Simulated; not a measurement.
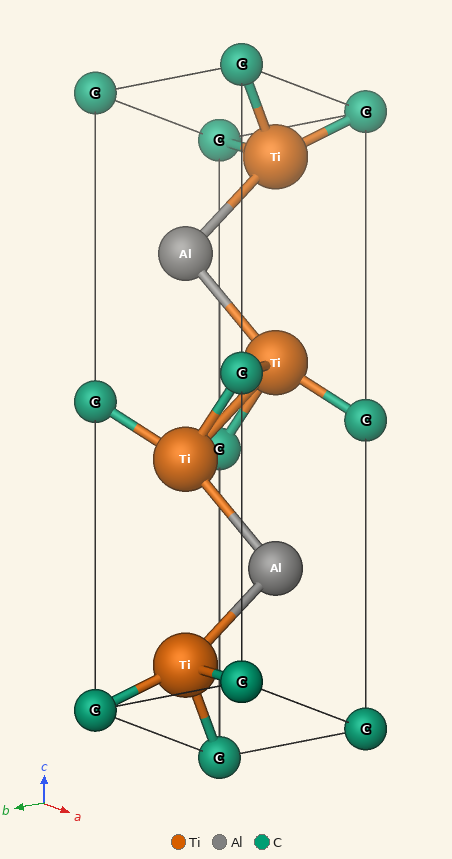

An orthographic ball-and-stick view of the structure, from a general direction. The edges of the conventional unit cell are marked.

State composition, symmetry and coordination.

The stoichiometry is Ti2AlC. The atoms follow space group P6_3/mmc (No. 194); the Bravais lattice is primitive hexagonal. It has 8 atoms to the cell (4 Ti, 2 Al, 2 C). Numbers of contacts at bonding distance: Ti 9, Al 12 and C 6. Some metal-metal contacts may not be counted.

The structure was taken from a structure listed in the Materials Project. The geometry was optimised with DFT PBE, scalar-relativistic, plane waves, PAW.

Run time: the PBE cell relaxation behind this took 3.7 min of wall time on one thread of Intel Xeon at 2.5 GHz (Skylake/Cascade Lake). Shared host; development build.
